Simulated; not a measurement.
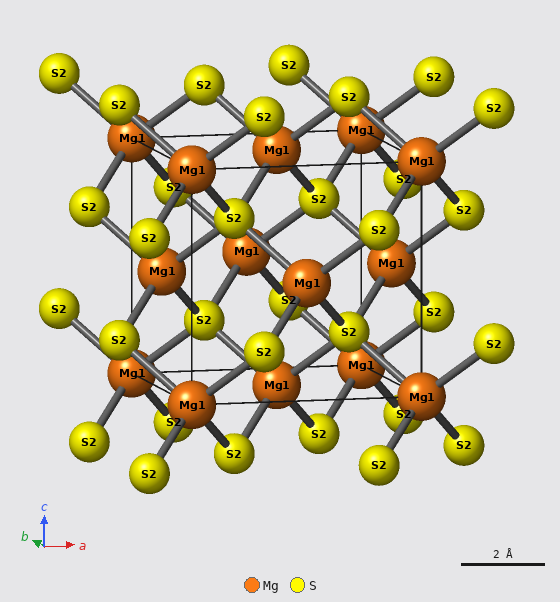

This is a symmetric starting cell of MgS (made from another compound by putting S in place of Se). Style: ball-and-stick. Shown: the conventional cell (4 times the calculation's cell), slightly off an axis. Lengths and directions refer to the drawn axes.

Level of theory: DFT PBEsol, scalar-relativistic, plane waves, PAW. Settings: plane-wave cutoff 420 eV; k-point mesh 8 × 8 × 8; occupations gaussian; smearing width 0.02 eV; no spin polarisation.

Change: All lengths are scaled by +4.0 % (volume +12.4 %), the atoms keeping their fractional coordinates. No relaxation follows. The starting cell wasn't computed here and needn't be at equilibrium, so pressure and forces aren't due to the change alone.

The input:
```yaml
crystal:
  lattice:
    - [0.0, 2.9802382849, 2.9802382849]
    - [2.9802382849, 0.0, 2.9802382849]
    - [2.9802382849, 2.9802382849, 0.0]
  atoms:
    - { symbol: Mg, position: [0.0, 0.0, 0.0] }
    - { symbol: S, position: [0.25, 0.25, 0.25] }
basis:
  ecutwfc: 420
kpoints:
  mp_grid: { grid: [8, 8, 8] }
hamiltonian:
  xc: pbesol
scf:
  occupations: { method: gaussian, width: 0.02 }
output:
  forces: true
  stress: true
  eigenvalues: true
```

Predict the response.

Answer. Some distances before and after: Mg–S 2.483 → 2.581 Å. The space group stays F-43m (No. 216). The pressure is −6.7 GPa (not all of it need come from the change, since the unchanged cell can be under pressure at this level too). All forces vanish by symmetry.

The changed structure in the same view:

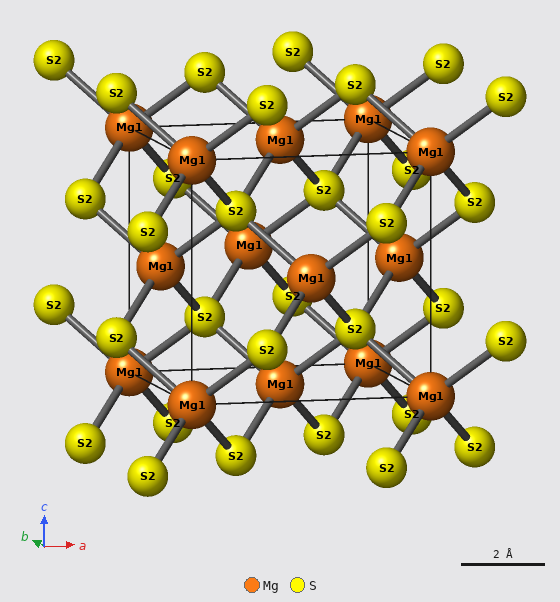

Timing: the PBEsol single point behind this (2 atoms in its input) needed 1.5 s of wall time on one thread (processor not recorded). The program was a development build.
